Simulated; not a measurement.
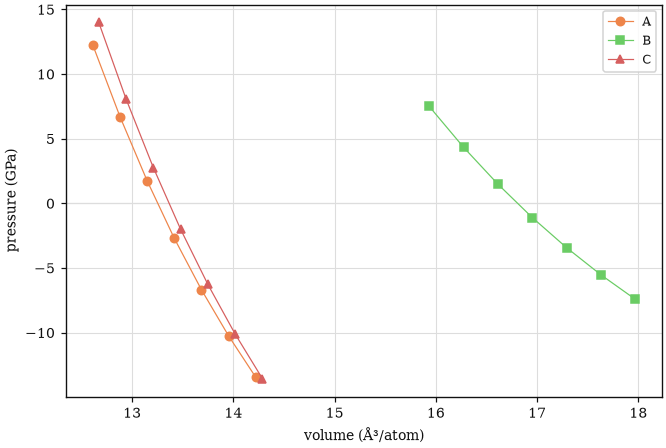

Plotted: pressure against volume, with one curve for each compound, for LaC₂, Si₂Mo and Si₂W (all in space group I4/mmm (No. 139)). The labels are replaced by letters.

Computed with an electronic-structure code: all-electron LAPW DFT, no spin polarisation; energies at scaled volumes of the given cell, shape and fractions fixed, counted from the fit's minimum, third-order Birch-Murnaghan fit. Level: PBEsol.

- occupations: Fermi–Dirac
- smearing width: 0.05 eV
- potentials: all electron LAPW, scalar relativistic

Which letter stands for which compound?

Answer. A: Si2Mo; B: LaC2; C: Si2W.

Limits of the calculation: the atomic fractions, and in a volume scan the shape, are frozen while scaling, which makes layered, chain and framework solids too stiff.

Time and hardware: 3 timed runs behind this (PBEsol equation of state; inputs of 3 atoms) took 2.1 to 3.8 min of wall time each, on 2 to 4 threads of various AMD EPYC, Arm Neoverse and Intel Xeon processors. The hosts were shared, and the program was a development build.
